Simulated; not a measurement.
# Nudged elastic band, with input and output: Ti₅Al₁₅H (part 2 of 2)

Continued. System: Ti₅Al₁₅H (defect cell, 21 atoms in the cell). Method: DFT PBE, scalar-relativistic, plane waves, PAW, no spin polarisation; cutoff 420 eV, 4×4×4 k-mesh, Gaussian smearing of 0.1 eV. The structure derives from a Materials Project entry. It belongs to a series of runs on one base structure; here: climbing-image band for the jump of H by 2.81 A.

Geometry of the input (Å; fractional positions):
```
-5.7680  -1.9227  4.3114
-1.9227  5.7680  -4.3114
1.9227  -5.7680  -4.3114
Ti 0.8010  0.2017  0.6015
Ti 0.3998  0.6015  0.8006
Ti 0.6002  0.4008  0.2017
Ti 0.1991  0.8006  0.4008
Ti 1.0000  0.9994  0.9994
Al 0.3994  0.0976  0.2987
Al 0.0000  0.4945  0.4945
Al 0.2011  0.2987  0.8993
Al 0.7988  0.6981  0.0976
Al 0.6006  0.8993  0.6982
Al 0.7014  0.0491  0.1527
Al 0.2986  0.4513  0.3477
Al 0.5000  0.2508  0.7508
Al 0.1020  0.6439  0.9539
Al 0.8979  0.8518  0.5418
Al 0.5000  0.7508  0.2508
Al 0.1036  0.1527  0.4513
Al 0.3100  0.9539  0.8518
Al 0.8964  0.3477  0.0491
Al 0.6900  0.5418  0.6439
H  0.0000  0.7909  0.7909
```

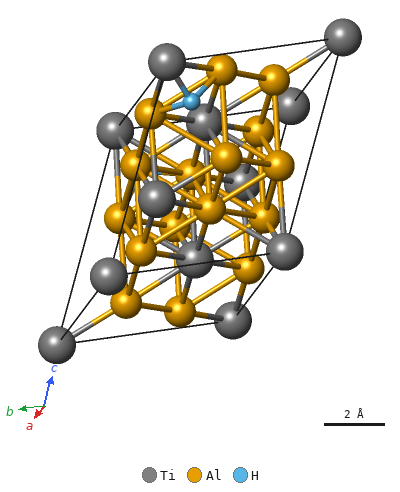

The input geometry (ball-and-stick view of the cell of the calculation, seen at an oblique angle).

Output, continued:
```
  k-point 0: bands = ["-46.9840", "-46.9836", "-46.8584", "-46.8491", "-46.8485", "-23.3195", "-23.3113", "-23.3030", "-23.3019", "-23.2290", "-23.2283", "-23.2081", "-23.2008", "-23.1898", "-23.1854", "-23.1772", "-23.1747", "-23.0936", "-23.0921", "-23.0910", "-0.3740", "1.1235", "1.6478", "1.7415", "2.7976", "3.2719", "3.4566", "3.6663", "3.7447", "4.3601", "4.9520", "5.0902", "5.4077", "5.7240", "6.0012", "6.2086", "6.7288", "7.0090", "7.1045", "7.8467", "7.9824", "8.0474", "8.2885", "8.3277", "8.3832", "8.4574", "8.5512", "8.6908", "8.8740", "9.0284", "9.0928", "9.2278", "9.6716", "9.6797", "10.0480", "10.6091", "10.7365", "10.9123", "10.9717", "11.0217", "11.1394", "11.2108", "11.3280", "11.3768", "11.4742", "11.5579", "11.8229", "11.8801", "11.9922", "12.3201", "12.4030", "12.5303", "12.6554", "12.9982"]
  k-point 1: bands = ["-46.9840", "-46.9836", "-46.8584", "-46.8491", "-46.8485", "-23.3195", "-23.3112", "-23.3033", "-23.3016", "-23.2288", "-23.2284", "-23.2081", "-23.2007", "-23.1903", "-23.1851", "-23.1772", "-23.1748", "-23.0936", "-23.0921", "-23.0910", "0.1152", "0.5788", "1.1872", "1.5197", "2.8643", "3.3048", "3.7865", "4.1619", "4.2650", "4.3529", "4.8017", "5.2715", "5.5310", "5.5560", "5.9847", "6.1803", "6.7906", "7.0497", "7.1186", "7.3293", "7.5557", "7.6682", "8.1470", "8.3256", "8.4089", "8.5142", "8.5821", "8.6775", "9.0979", "9.1835", "9.2493", "9.3317", "9.4195", "9.7476", "9.8305", "10.5646", "10.5973", "10.7264", "10.9859", "11.1175", "11.1487", "11.2195", "11.2636", "11.3397", "11.4606", "11.5408", "12.0167", "12.0733", "12.2292", "12.3512", "12.3788", "12.5291", "12.6102", "12.6881"]
  k-point 2: bands = ["-46.9840", "-46.9836", "-46.8584", "-46.8491", "-46.8485", "-23.3194", "-23.3114", "-23.3032", "-23.3017", "-23.2286", "-23.2286", "-23.2082", "-23.2006", "-23.1901", "-23.1852", "-23.1773", "-23.1747", "-23.0933", "-23.0924", "-23.0911", "-0.3730", "1.1079", "1.6616", "1.7401", "2.9704", "3.2578", "3.3966", "3.5456", "3.7053", "4.2656", "4.9705", "5.2634", "5.4986", "5.6701", "5.7797", "6.3538", "6.7555", "6.9736", "7.0908", "7.8906", "7.9724", "8.0619", "8.2406", "8.2863", "8.3915", "8.4639", "8.5421", "8.7544", "8.9745", "9.0405", "9.0807", "9.2623", "9.6773", "9.6969", "10.0919", "10.5980", "10.7080", "10.8109", "10.9667", "11.0377", "11.0703", "11.2109", "11.3478", "11.3519", "11.4403", "11.5918", "11.8150", "11.9219", "11.9709", "12.3254", "12.4170", "12.5192", "12.6438", "12.7827"]
  k-point 31: bands = ["-46.9840", "-46.9836", "-46.8584", "-46.8491", "-46.8485", "-23.3192", "-23.3117", "-23.3029", "-23.3019", "-23.2289", "-23.2284", "-23.2081", "-23.2008", "-23.1898", "-23.1854", "-23.1772", "-23.1747", "-23.0935", "-23.0921", "-23.0911", "-0.3746", "1.1146", "1.6463", "1.7610", "2.9447", "3.2288", "3.3336", "3.6256", "3.7159", "4.2800", "4.9692", "5.2490", "5.4042", "5.7304", "5.9937", "6.3229", "6.7579", "6.9441", "7.1106", "7.6170", "7.9886", "8.1000", "8.3116", "8.3468", "8.4265", "8.4660", "8.5228", "8.7112", "8.8971", "9.0403", "9.0632", "9.2670", "9.6166", "9.6942", "10.1104", "10.5575", "10.7305", "10.9069", "10.9484", "11.0052", "11.0672", "11.2399", "11.3127", "11.3765", "11.4837", "11.5908", "11.8205", "11.9243", "11.9933", "12.2673", "12.4143", "12.5204", "12.6482", "12.9897"]
this run last wrote the band of iteration 5 to [file]
--- NEB band (7 images, 5 band iterations, 169 SCF iterations) ---
  forward barrier  = 0.980919 eV
  backward barrier = 0.980919 eV
  lagrangian_above_aufbau_ev (what the smearing adds, to first order; not taken off the barriers): saddle image -0.022321 eV, end points -0.019435 and -0.019435 eV
  climbing image's point = of an order that was not read
  energies are F+E_penalty+E_count in eV, relative to image 0
  image     s (Å)  Δ vs image 0  max|band force component| (eV/Å)
      0    0.0000      0.000000                                 —
      1    0.5347      0.142525                          1.096e-2
      2    1.0694      0.501917                          2.083e-2
  *   3    1.6039      0.980919                          1.351e-2
      4    2.1384      0.501917                          2.083e-2
      5    2.6730      0.142525                          1.096e-2
      6    3.2077     -0.000000                                 —
  climbing-image geometry (image 3):
  cell:  # Å, volume = 318.7571 Å³
    - [-5.768020288, -1.9226734293, 4.3114047964]
    - [-1.9226734293, 5.768020288, -4.3114047964]
    - [1.9226734293, -5.768020288, -4.3114047964]
  atoms:
    - { symbol: Ti, position: [0.8014476814796305, 0.200543183705069, 0.6014680208522962] }
    - { symbol: Ti, position: [0.39442886457362436, 0.6041123944779989, 0.8008801302119307] }
    - { symbol: Ti, position: [0.5985523176123281, 0.39945681480764794, 0.19853197831229302] }
    - { symbol: Ti, position: [0.20000000135054138, 0.7999999992946257, 0.40000000057082946] }
    - { symbol: Ti, position: [1.0055711351142846, 0.9958876065403424, 0.9991198703783168] }
    - { symbol: Al, position: [0.40347438852798834, 0.10439352245996045, 0.305224565744098] }
    - { symbol: Al, position: [-0.003474388467647267, 0.49560647995834484, 0.49477543553747083] }
    - { symbol: Al, position: [0.20000000088520534, 0.3000000006124497, 0.9000000004075206] }
    - { symbol: Al, position: [0.7970843007368591, 0.7045540359014156, 0.10358218224991064] }
    - { symbol: Al, position: [0.602915700499155, 0.8954459639864676, 0.6964178201623199] }
    - { symbol: Al, position: [0.6973060439948537, 0.045578269647713415, 0.15226971652346014] }
    - { symbol: Al, position: [0.29930099787136544, 0.448826349519154, 0.34924054021036954] }
    - { symbol: Al, position: [0.5105043258146327, 0.2670667855512978, 0.7476381385275628] }
    - { symbol: Al, position: [0.07667390191454401, 0.6190712862960597, 0.9610648239013264] }
    - { symbol: Al, position: [0.901597359904303, 0.8507199261731957, 0.5483189246701001] }
    - { symbol: Al, position: [0.4984026417037627, 0.749280073561438, 0.2516810768338821] }
    - { symbol: Al, position: [0.1006990042281714, 0.15117365032594293, 0.4507594610807938] }
    - { symbol: Al, position: [0.3233260966120409, 0.9809287128937336, 0.8389351738148666] }
    - { symbol: Al, position: [0.8894956742894436, 0.33293321256022534, 0.05236185937213955] }
    - { symbol: Al, position: [0.7026939572997064, 0.5544217305016648, 0.6477302830827034] }
    - { symbol: H, position: [0.19999999405520585, 0.8000000012252522, 0.8999999975558085] }
```

The last band as extended XYZ (Å, eV, eV/Å):
```
21
Lattice="-5.7680 -1.9227 4.3114 -1.9227 5.7680 -4.3114 1.9227 -5.7680 -4.3114" Properties=species:S:1:pos:R:3:forces:R:3 image=0 energy=-20584.53962
Ti   -3.8513   -3.8459   -0.0100    0.0008   0.0004  -0.0003
Ti   -1.9232   -1.9167   -4.3214    0.0004  -0.0003   0.0001
Ti   -3.8448   -0.0059   -0.0100   -0.0004   0.0007  -0.0005
Ti   -1.9168    1.9232   -4.3214   -0.0003  -0.0004   0.0000
Ti   -5.7681   -1.9227   -4.3064    0.0003   0.0003  -0.0020
Al   -1.9173   -1.9282    0.0134    0.0001  -0.0003  -0.0016
Al    0.0000    0.0000   -4.2640   -0.0001   0.0003   0.0020
Al   -0.0056   -3.8507   -4.2980   -0.0002  -0.0002  -0.0012
Al   -5.7625    1.9281    0.0135    0.0002  -0.0001  -0.0016
Al   -3.8508    0.0056   -4.2980    0.0002   0.0002  -0.0011
Al   -3.8465   -1.9460    2.1538   -0.0001  -0.0007  -0.0003
Al   -1.9215    0.0234   -2.1576   -0.0003   0.0001  -0.0002
Al   -1.9227   -3.8454   -2.1627    0.0001   0.0001   0.0030
Al    0.0073   -1.9840   -6.4487    0.0003  -0.0024   0.0006
Al   -5.7753    0.0614   -2.1371   -0.0002   0.0019  -0.0004
Al   -3.8453    1.9228   -2.1627   -0.0002  -0.0004   0.0030
Al   -0.0234   -1.9215   -2.1576   -0.0003   0.0000   0.0001
Al   -1.9840   -0.0073   -6.4487   -0.0025   0.0000   0.0007
Al   -5.7446   -0.0011    2.1539    0.0000   0.0000  -0.0007
Al   -3.7839   -1.9154   -2.1372    0.0017   0.0007  -0.0002
H    -0.0002   -0.0001   -6.8195    0.0003   0.0003   0.0006
21
Lattice="-5.7680 -1.9227 4.3114 -1.9227 5.7680 -4.3114 1.9227 -5.7680 -4.3114" Properties=species:S:1:pos:R:3:forces:R:3 image=1 energy=-20584.39710
Ti   -3.8522   -3.8432   -0.0050   -0.0197  -0.0123  -0.0063
Ti   -1.9167   -1.9125   -4.3108   -0.0191  -0.0213   0.0023
Ti   -3.8384    0.0029    0.0036   -0.0138  -0.0214  -0.0016
Ti   -1.9167    1.9255   -4.3130   -0.0146  -0.0140  -0.0028
Ti   -5.7729   -1.9347   -4.2921    0.0091   0.0095  -0.0613
Al   -1.9290   -1.9327   -0.0174   -0.0074  -0.0135   0.0210
Al    0.0047    0.0037   -4.2786   -0.0206  -0.0184   0.0112
Al    0.0018   -3.8508   -4.2737   -0.0174  -0.0185   0.0142
Al   -5.7569    1.9304    0.0022   -0.0177  -0.0173   0.0253
Al   -3.8587    0.0027   -4.2578   -0.0133  -0.0089   0.0002
Al   -3.8194   -1.9459    2.1568   -0.0318  -0.0138  -0.0004
Al   -1.9091    0.0249   -2.1464   -0.0150  -0.0032  -0.0025
Al   -1.9473   -3.7997   -2.1598    0.0247  -0.0501   0.0110
Al    0.0555   -2.0428   -6.4318   -0.1047   0.0393   0.0046
Al   -5.7722    0.0464   -2.1322   -0.0141  -0.0006   0.0017
Al   -3.8375    1.9298   -2.1549   -0.0242  -0.0171   0.0041
Al   -0.0009   -1.9118   -2.1528   -0.0191  -0.0148   0.0012
Al   -2.0464    0.0424   -6.4171    0.0449  -0.1029  -0.0058
Al   -5.7048   -0.0222    2.1622   -0.0436   0.0232  -0.0057
Al   -3.8178   -1.8976   -2.1409    0.0154  -0.0247   0.0040
H    -0.3658   -0.3620   -6.8887    0.3019   0.3007  -0.0143
21
Lattice="-5.7680 -1.9227 4.3114 -1.9227 5.7680 -4.3114 1.9227 -5.7680 -4.3114" Properties=species:S:1:pos:R:3:forces:R:3 image=2 energy=-20584.03770
Ti   -3.8484   -3.8437    0.0022   -0.0323  -0.0136   0.0205
Ti   -1.9090   -1.9046   -4.3095   -0.0584  -0.0606   0.1081
Ti   -3.8364    0.0132    0.0117   -0.0206  -0.0186   0.0231
Ti   -1.9150    1.9243   -4.3068   -0.0163  -0.0282   0.0175
Ti   -5.7954   -1.9573   -4.2318   -0.0330  -0.0377   0.0776
Al   -1.9379   -1.9339   -0.0308   -0.0327  -0.0371   0.0195
Al    0.0142    0.0089   -4.2890   -0.0382  -0.0394  -0.0086
Al    0.0042   -3.8456   -4.2843   -0.0261  -0.0344   0.0690
Al   -5.7524    1.9351   -0.0254   -0.0341  -0.0308   0.0515
Al   -3.8607   -0.0039   -4.2496   -0.0358  -0.0185   0.0462
Al   -3.8016   -1.9459    2.1611   -0.0031  -0.0102   0.0268
Al   -1.9077    0.0148   -2.1407   -0.0123   0.0022   0.0283
Al   -1.9898   -3.7614   -2.1677    0.0338  -0.0511   0.0220
Al    0.1581   -2.0982   -6.4334   -0.1573   0.0224   0.1161
Al   -5.7721    0.0338   -2.1319   -0.0155   0.0225   0.0328
Al   -3.8243    1.9327   -2.1547   -0.0105   0.0072   0.0366
Al    0.0050   -1.9096   -2.1518   -0.0113  -0.0069   0.0293
Al   -2.1095    0.1402   -6.4067    0.0315  -0.1655   0.1060
Al   -5.6727   -0.0646    2.1725   -0.0420   0.0232   0.0064
Al   -3.8474   -1.8848   -2.1419    0.0277  -0.0203   0.0335
H    -0.7223   -0.7171   -6.8619    0.4865   0.4956  -0.8619
21
Lattice="-5.7680 -1.9227 4.3114 -1.9227 5.7680 -4.3114 1.9227 -5.7680 -4.3114" Properties=species:S:1:pos:R:3:forces:R:3 image=3 energy=-20583.55870
Ti   -3.8519   -3.8535   -0.0024   -0.0061  -0.0024   0.0015
Ti   -1.8968   -1.8933   -4.3569    0.0004  -0.0050   0.0054
Ti   -3.8388    0.0081    0.0024    0.0061   0.0024  -0.0015
Ti   -1.9227    1.9227   -4.3114    0.0000   0.0000   0.0000
Ti   -5.7939   -1.9520   -4.2659   -0.0004   0.0050  -0.0054
Al   -1.9411   -1.9341   -0.0265   -0.0040  -0.0014   0.0135
Al    0.0184    0.0115   -4.2849    0.0040   0.0014  -0.0135
Al    0.0000   -3.8453   -4.3114    0.0000   0.0000   0.0000
Al   -5.7531    1.9339   -0.0476   -0.0007  -0.0001  -0.0070
Al   -3.8603   -0.0112   -4.2638    0.0007   0.0001   0.0070
Al   -3.8169   -1.9561    2.1534   -0.0050  -0.0038   0.0005
Al   -1.9178   -0.0010   -2.1504   -0.0026   0.0016  -0.0003
Al   -2.0206   -3.7535   -2.1738   -0.0008   0.0068  -0.0010
Al    0.2153   -2.1200   -6.4820    0.0006   0.0079  -0.0008
Al   -5.7819    0.0108   -2.1447   -0.0061   0.0086  -0.0034
Al   -3.8315    1.9119   -2.1667    0.0061  -0.0086   0.0034
Al   -0.0048   -1.9216   -2.1610    0.0026  -0.0016   0.0003
Al   -2.1380    0.1974   -6.4522   -0.0006  -0.0079   0.0008
Al   -5.6701   -0.0919    2.1738    0.0008  -0.0068   0.0010
Al   -3.8738   -1.8893   -2.1534    0.0050   0.0038  -0.0005
H    -0.9613   -0.9613   -6.4671    0.0000   0.0000   0.0000
21
Lattice="-5.7680 -1.9227 4.3114 -1.9227 5.7680 -4.3114 1.9227 -5.7680 -4.3114" Properties=species:S:1:pos:R:3:forces:R:3 image=4 energy=-20584.03770
Ti   -3.8543   -3.8586   -0.0117    0.0206   0.0186  -0.0231
Ti   -1.8953   -1.8881   -4.3910    0.0330   0.0377  -0.0776
Ti   -3.8423   -0.0016   -0.0022    0.0323   0.0136  -0.0205
Ti   -1.9303    1.9210   -4.3160    0.0163   0.0282  -0.0175
Ti   -5.7817   -1.9407   -4.3133    0.0584   0.0606  -0.1081
Al   -1.9369   -1.9315   -0.0224    0.0382   0.0394   0.0086
Al    0.0152    0.0112   -4.2806    0.0327   0.0371  -0.0195
Al   -0.0042   -3.8451   -4.3385    0.0261   0.0344  -0.0690
Al   -5.7527    1.9265   -0.0618    0.0358   0.0185  -0.0462
Al   -3.8609   -0.0124   -4.2860    0.0341   0.0308  -0.0515
Al   -3.8433   -1.9606    2.1419   -0.0277   0.0203  -0.0335
Al   -1.9277   -0.0131   -2.1596    0.0113   0.0069  -0.0293
Al   -2.0179   -3.7807   -2.1725    0.0420  -0.0232  -0.0064
Al    0.1868   -2.0629   -6.5275   -0.0315   0.1655  -0.1060
Al   -5.7891   -0.0100   -2.1567    0.0105  -0.0072  -0.0366
Al   -3.8412    1.8889   -2.1795    0.0155  -0.0225  -0.0328
Al   -0.0150   -1.9374   -2.1707    0.0123  -0.0022  -0.0283
Al   -2.0808    0.1755   -6.5008    0.1573  -0.0224  -0.1161
Al   -5.7009   -0.0839    2.1677   -0.0338   0.0511  -0.0220
Al   -3.8891   -1.8994   -2.1611    0.0031   0.0102  -0.0268
H    -1.2004   -1.2056   -6.0723   -0.4865  -0.4956   0.8619
21
Lattice="-5.7680 -1.9227 4.3114 -1.9227 5.7680 -4.3114 1.9227 -5.7680 -4.3114" Properties=species:S:1:pos:R:3:forces:R:3 image=5 energy=-20584.39710
Ti   -3.8523   -3.8482   -0.0036    0.0138   0.0214   0.0016
Ti   -1.9178   -1.9107   -4.3307   -0.0091  -0.0095   0.0613
Ti   -3.8384   -0.0022    0.0050    0.0197   0.0123   0.0063
Ti   -1.9286    1.9198   -4.3098    0.0146   0.0140   0.0028
Ti   -5.7740   -1.9329   -4.3120    0.0191   0.0213  -0.0023
Al   -1.9274   -1.9264   -0.0328    0.0206   0.0184  -0.0112
Al    0.0063    0.0100   -4.2940    0.0074   0.0135  -0.0210
Al   -0.0018   -3.8399   -4.3491    0.0174   0.0185  -0.0142
Al   -5.7547    1.9200   -0.0536    0.0133   0.0089  -0.0002
Al   -3.8565   -0.0078   -4.3136    0.0177   0.0173  -0.0253
Al   -3.8729   -1.9478    2.1409   -0.0154   0.0247  -0.0040
Al   -1.9217   -0.0109   -2.1586    0.0191   0.0148  -0.0012
Al   -1.9859   -3.8231   -2.1622    0.0436  -0.0232   0.0057
Al    0.1237   -1.9650   -6.5171   -0.0449   0.1029   0.0058
Al   -5.7759   -0.0072   -2.1565    0.0242   0.0171  -0.0041
Al   -3.8411    1.8763   -2.1792    0.0141   0.0006  -0.0017
Al   -0.0136   -1.9475   -2.1650    0.0150   0.0032   0.0025
Al   -1.9782    0.1201   -6.5024    0.1047  -0.0393  -0.0046
Al   -5.7434   -0.0456    2.1598   -0.0247   0.0501  -0.0110
Al   -3.8713   -1.8994   -2.1568    0.0318   0.0138   0.0004
H    -1.5569   -1.5607   -6.0455   -0.3019  -0.3007   0.0143
21
Lattice="-5.7680 -1.9227 4.3114 -1.9227 5.7680 -4.3114 1.9227 -5.7680 -4.3114" Properties=species:S:1:pos:R:3:forces:R:3 image=6 energy=-20584.53962
Ti   -3.8459   -3.8394    0.0100    0.0004  -0.0007   0.0005
Ti   -1.9226   -1.9226   -4.3164   -0.0003  -0.0003   0.0020
Ti   -3.8394    0.0005    0.0100   -0.0008  -0.0004   0.0003
Ti   -1.9286    1.9221   -4.3014    0.0003   0.0004   0.0000
Ti   -5.7675   -1.9286   -4.3014   -0.0004   0.0003  -0.0001
Al   -1.9227   -1.9227   -0.0474    0.0001  -0.0003  -0.0020
Al   -0.0054    0.0056   -4.3248   -0.0001   0.0003   0.0016
Al    0.0056   -3.8400   -4.3248    0.0002   0.0002   0.0012
Al   -5.7626    1.9171   -0.0134   -0.0002  -0.0002   0.0011
Al   -3.8509   -0.0054   -4.3249   -0.0002   0.0001   0.0016
Al   -3.9068   -1.9300    2.1372   -0.0017  -0.0007   0.0002
Al   -1.8993   -0.0011   -2.1538    0.0003   0.0000  -0.0001
Al   -1.9461   -3.8442   -2.1539    0.0000   0.0000   0.0007
Al    0.0614   -1.9154   -6.4855    0.0025   0.0000  -0.0007
Al   -5.7680   -0.0001   -2.1488    0.0002   0.0004  -0.0030
Al   -3.8381    1.8612   -2.1743    0.0002  -0.0019   0.0004
Al   -0.0011   -1.9461   -2.1538    0.0003  -0.0001   0.0002
Al   -1.9300    0.0613   -6.4855   -0.0003   0.0024  -0.0006
Al   -5.7680    0.0000    2.1627   -0.0001  -0.0001  -0.0030
Al   -3.8442   -1.8994   -2.1538    0.0001   0.0007   0.0003
H    -1.9225   -1.9226   -6.1147   -0.0003  -0.0003  -0.0006
```

Summary:

```json
{"quantity": "outcome", "value": "converged"}
{"quantity": "highest image above the start", "value": "0.981 eV"}
{"quantity": "highest image above the end", "value": "0.981 eV"}
{"quantity": "electrons treated", "value": "106"}
{"quantity": "wall time", "value": "20 min (CPU time 50 min)"}
{"quantity": "peak memory", "value": "3.4 GiB"}
```

Whether the highest image is a saddle point, and of what order, was not checked.

Hardware used: 4 threads of Intel Xeon at 2.5 GHz (Skylake/Cascade Lake). The host was shared with other jobs. The program was a development build.
